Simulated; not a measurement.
**Single-point calculation, with input and output: CuCl**

CuCl (4 atoms in the cell), computed with DFT PBE, scalar-relativistic, plane waves, PAW, no spin polarisation.

The structure derives from a Materials Project entry. It belongs to a series of runs on one base structure; here: band edges sought over the zone. Figures and captions count atoms from 1; the log counts them from 0 in places.

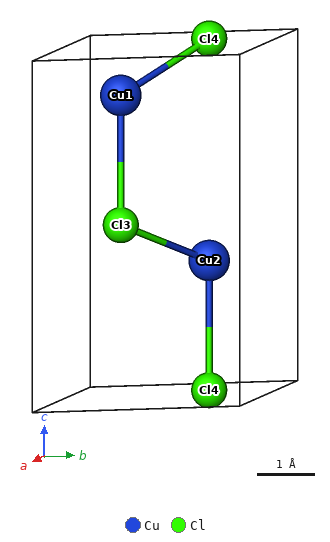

Figure 1. The input geometry (ball-and-stick view of the cell of the calculation, seen slightly off an axis; atoms are numbered from 1 in the order of the input).

**Results in brief**

| quantity | value |
| --- | --- |
| outcome | converged |
| space group (tolerance 0.01 Å) | P6₃mc (186) |
| electrons treated | 52 |
| free energy | −15410.8564 eV |
| Fermi energy | 7.558 eV |
| gap on the k-point mesh | 0.56 eV |
| gap on the band path | 0.56 eV |
| pressure | −0.01 GPa |
| largest force (length of the vector) | 0.001 eV/Å |
| hardware | 1 thread of Arm Neoverse N1, 90 GiB of memory available, shared host |
| wall time | 43 s |
| peak memory | 0.4 GiB |

**The input**
```yaml
crystal:
  lattice:
    - [3.8181941085, 0.0, 0.0]
    - [-1.9090970543, 3.3066530946, 0.0]
    - [0.0, 0.0, 6.3235756003]
  atoms:
    - { symbol: Cu, position: [0.6666666667, 0.3333333333, 0.8719535175] }
    - { symbol: Cu, position: [0.3333333333, 0.6666666667, 0.3719535175] }
    - { symbol: Cl, position: [0.6666666667, 0.3333333333, 0.5030464825] }
    - { symbol: Cl, position: [0.3333333333, 0.6666666667, 0.0030464825] }
basis:
  ecutwfc: 420
kpoints:
  mp_grid: { grid: [12, 12, 6] }
  band_path: { path: [VBM, CBM], npoints: 2 }
hamiltonian:
  xc: pbe
scf:
  occupations: { method: gaussian, width: 0.02 }
output:
  forces: true
  stress: true
  eigenvalues: true
checkpoint:
  read: start.run
  write: ck
  compress: false
  write_wavefunctions: false
  write_every: 100000
```

Launched with:
```bash
dft run input.yaml --threads 1 --pin off --max-ram 2560MiB --backend cpu --events-out ev --progress --plain --runs-dir out
```

**What the program printed**
```
Engine: dft, aarch64-unknown-linux-gnu
Pseudopotentials: kind: paw
Pseudopotential: Cu, paw, valence charge 19, recommended cutoff 420 eV (normal), Cu.paw
Pseudopotential: Cl, paw, valence charge 7, recommended cutoff 420 eV (normal), Cl.paw
Functional definition: PBE
  parameter kappa = 0.804
  parameter beta = 0.06672455060314922
  exchange = pbe_x(kappa = kappa, mu = beta*pi^2/3)
  correlation = pbe_c(beta = beta)
Crystal: 4 atoms, lattice volume = 79.838 Å³
Basis set: ecut = 420 eV, 1581 PW (Γ), exchange–correlation on 54×54×90 points (8 copies of the dense FFT grid, shifted against one another)
Bands: 32, of which v1, the nominal top of the filled ones, is band 26 counted from 1 (25 counted from 0)
Symmetry: 12 space group operations
Space group: P63mc (ITA 186), of the structure as read, at distance tolerance 4.3e-5 Å
k-points: 76 of 864 (time reversal used)
Non-local potential: Cu, projectors of the file, l = 0: 3, l = 1: 2, l = 2: 3, l = 3: 1
Non-local potential: Cl, projectors of the file, l = 0: 2, l = 1: 2, l = 2: 2
PAW form: soft (Blöchl's): semilocal exchange-correlation on the pseudo side does not see the compensation charge
PAW one-centre angular grid: Cu, 590 points (default); XC on 64 Gauss nodes
PAW one-centre angular grid: Cl, 110 points (default); XC on 64 Gauss nodes
Initial density: read from a saved state, or passed on in memory by an earlier SCF of this step, an earlier step, the calling program or the single point that the run made first
Stability of the state it starts from, as read at its close in the unpolarized treatment: not read negative (Ritz values of 1 − χ₀K, real part plus size of imaginary part, from 0.95 to 1.1, by its mixing steps under the symmetry group of the SCF that read it)
Initial wavefunctions: pseudopotential atomic-orbital guess
Functional: x = pbe(κ = 0.804, μ = 0.2195149727645171), c = pbe(β = 0.06672455060314922)
iter 1 solved again at ethr=2.29e-7 eV; its pass at ethr=3.10e-3 eV (dr2=1.19e-4 eV) is discarded
SCF iter   1: F=—  HF=-15410.856454 eV  |F-HF|=—  |Δ(HF+E_count)|=         —  Δρ=8.74e-6  dr2=3.64e-8  ethr=2.29e-7  ⟨swp⟩=3.0  Hψ=16275  notcnv=0
eigensolver tolerance schedule: the retry pair's looser diagonalisation over-reported the residual by 3269.42 of it (diagonalisation noise at 0.32 of the residual, at the tolerance the schedule requests for it); recorded, not acted on — ethr = c·dr2/N_el stays at c = 1.0e-1
preconditioner: auto → Resta (q_TF=auto, 2.540 Å⁻¹)  ε∞=7.7  [insulator: Δε(μ)=0.559 eV  Ē_g=9.615 eV  σ=0.020 eV  W_gap=1.00  n_scr=22 (ndim 8)  ℏωp=24.9 eV  f_vac=0.144  D(μ)=0.00/eV (n_scr^D=0)  ε∞_Penn≈7.7]
SCF iter   2: F=—  HF=-15410.856448 eV  |F-HF|=—  |Δ(HF+E_count)|=   5.29e-6  Δρ=3.65e-6  dr2=8.87e-9  ethr=7.01e-11  ⟨swp⟩=5.6  Hψ=10055  notcnv=0
SCF iter   3: F=-15410.856448 eV  HF=-15410.856448 eV  |F-HF|=2.14e-9  |Δ(HF+E_count)|=   1.25e-9  Δρ=3.12e-6  dr2=5.60e-9  ethr=1.71e-11  ⟨swp⟩=1.0  Hψ=7150  notcnv=0
SCF 1 converged in 3 iterations: F = -15410.856448 eV  dr2 = 5.60e-9
  greatest PAW one-centre occupation: 1.000 electrons in one spin orbital (limit 2), on the Cu atom at site 1 (counted from 0), in its partial waves of l = 0
NSCF: frozen V_eff on 28 k-points
NSCF: frozen V_eff on 28 k-points
NSCF: frozen V_eff on 2 k-points
NSCF: frozen V_eff on 3 k-points
NSCF: frozen V_eff on 3 k-points
NSCF: frozen V_eff on 3 k-points
NSCF: frozen V_eff on 3 k-points
NSCF: frozen V_eff on 3 k-points
NSCF: frozen V_eff on 3 k-points
SCF converged after 3 iterations
Free energy (F): -15410.856448 eV
Harris-Foulkes:  -15410.856448 eV  (|F-HF|=2.14e-9)
Internal energy: -15410.856448 eV  (E = F + TS)
E sigma→0 (E₀):  -15410.856448 eV
Fermi energy:    7.558349 eV
--- Per-component energies (eV) ---
  E_band       = -1041.249642
  E_kinetic    = 923.750649
  E_local      = -11771.698462  (includes V_loc(G=0)·N_el)
  E_nonlocal   = 873.693502
  E_hartree    = 5178.604233
  E_xc         = -387.707787
  E_vxc        = -467.726371  (∫ρ·V_xc dr)
  E_paw        = -4676.379146  (= ΣΔE_a)
  E_vpaw       = -956.483916  (= ΣTr[D̂ρ^β])
  E_aug_tail   = 0.000774  (compensation charges beyond the density's cutoff)
  E_ewald      = -5551.120211
  E_smearing   = -0.000000  (= −TS)
  E_closure    = 0.000000  (closes the sum)
  Σ components = -15410.856448   (vs F -15410.856448, Δ=0.00e0)
--- Forces (eV/Å), atoms counted from 1 ---
  atom   1  Cu     0.00000000    -0.00000000    -0.00116725
  atom   2  Cu     0.00000000     0.00000000    -0.00116725
  atom   3  Cl    -0.00000000     0.00000000     0.00116298
  atom   4  Cl     0.00000000    -0.00000000     0.00116298
  max |Σ_I F_I| component: 8.54e-6 eV/Å
--- Stress (GPa, compression-positive) ---
       -0.000942      -0.000000       0.000000
       -0.000000      -0.000942      -0.000000
        0.000000       0.000000      -0.032727
  P = ⅓ Tr σ = -0.0115 GPa (-0.115 kbar)
--- Band table (eV; the first three rows and the last of 76) ---
  k-point 0: bands = ["-103.7655", "-103.7655", "-61.1976", "-61.1972", "-61.1934", "-61.1934", "-61.1933", "-61.1933", "-9.7290", "-9.2961", "0.6285", "2.3134", "2.4302", "2.4302", "2.4322", "2.4322", "5.7207", "5.7207", "5.9028", "5.9084", "5.9084", "6.7034", "6.7034", "7.2255", "7.2786", "7.2786", "7.8376", "10.0966", "13.9747", "13.9804", "13.9804", "14.0839"]
  k-point 1: bands = ["-103.7655", "-103.7655", "-61.1976", "-61.1972", "-61.1933", "-61.1933", "-61.1933", "-61.1933", "-9.7019", "-9.3271", "0.7208", "2.1672", "2.4292", "2.4292", "2.4310", "2.4310", "5.7370", "5.7370", "5.9017", "5.9017", "5.9750", "6.7349", "6.7349", "7.0180", "7.2348", "7.2348", "8.2123", "10.0671", "13.7479", "13.8512", "14.0020", "14.0020"]
  k-point 2: bands = ["-103.7655", "-103.7655", "-61.1975", "-61.1972", "-61.1933", "-61.1933", "-61.1933", "-61.1933", "-9.6265", "-9.4104", "0.9826", "1.8041", "2.4275", "2.4275", "2.4285", "2.4285", "5.7799", "5.7799", "5.8772", "5.8772", "6.1709", "6.7264", "6.8278", "6.8278", "7.1184", "7.1184", "8.8922", "9.9247", "13.3303", "13.3888", "14.0925", "14.0925"]
  k-point 75: bands = ["-103.7655", "-103.7655", "-61.1973", "-61.1973", "-61.1936", "-61.1936", "-61.1935", "-61.1935", "-9.1752", "-9.1752", "0.9891", "0.9891", "1.6430", "1.6430", "2.4209", "2.4209", "5.6835", "5.6835", "5.8897", "5.8897", "6.1178", "6.1178", "6.1796", "6.1796", "6.5003", "6.5003", "11.6267", "11.6267", "12.8740", "12.8740", "13.4337", "13.4337"]
```

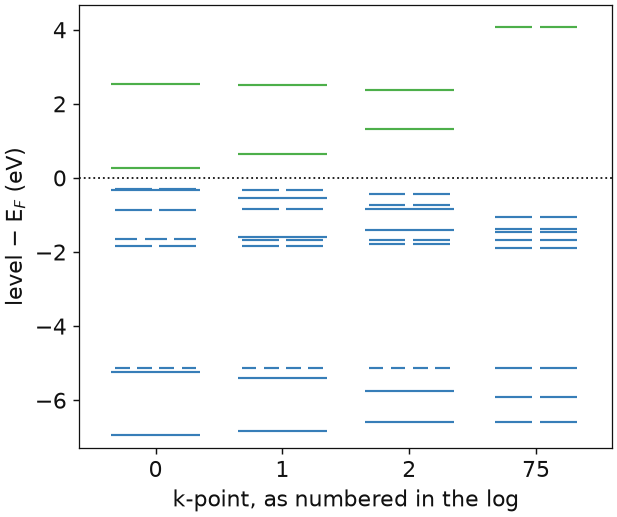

Figure 2. Kohn–Sham levels near the Fermi level (dotted) at the few k-points that the log prints; levels within 0.02 eV of each other stand side by side. Among these points the highest filled and lowest empty levels are 0.56 eV apart, which is the gap on the mesh.
